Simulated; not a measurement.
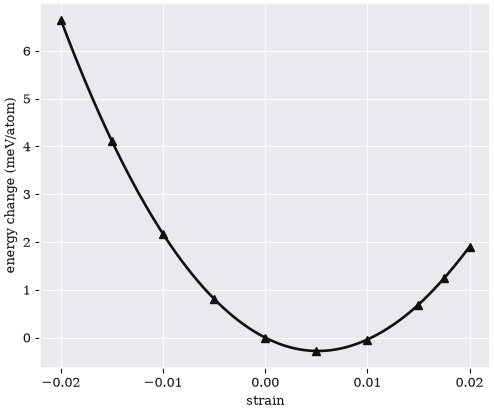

Plotted: energy change against strain for Cu, space group P6_3/mmc (No. 194).

Cell as given: a = 2.534 Å, b = 2.534 Å, c = 4.113 Å, α = 90.00°, β = 90.00°, γ = 120.00°; 2 atoms.

How it was computed, with an electronic-structure code: homogeneous strain of a crystal along one Voigt pattern with engineering shear, fractional coordinates fixed, by plane-wave density functional theory with PAW datasets, free energies less that of the undisturbed cell; scalar-relativistic. Level: r2SCAN, no spin polarisation.

| setting | value |
| --- | --- |
| wave cutoff | 500 eV |
| k mesh | 24×24×12 |
| occupations | Gaussian |
| smearing width | 0.15 eV |
| k shift | (0, 0, 0) (mesh steps) |
| start | as given |
| strain pattern | (0, 0, 1, 0, 0, 0) (xx yy zz yz xz xy with engineering shear) |

Give the values behind the plot as a table.

| strain | energy change (meV/atom) |
| --- | --- |
| −0.0200 | 6.65 |
| −0.0150 | 4.11 |
| −0.0100 | 2.17 |
| −0.0050 | 0.81 |
| 0.0000 | 0.00 |
| 0.0050 | −0.28 |
| 0.0100 | −0.04 |
| 0.0150 | 0.69 |
| 0.0175 | 1.24 |
| 0.0200 | 1.90 |

Limits of the calculation: reference crystal is not relaxed.

Run times: 10 of the runs behind this (r2SCAN single point; inputs of 2 atoms) took 33 to 71 s of wall time each (median 51 s), on one thread of Intel Xeon Platinum 8259CL (Skylake/Cascade Lake) or Intel Xeon at 2.5 GHz (Skylake/Cascade Lake). The hosts were shared, so the times are rough. The program was a development build.
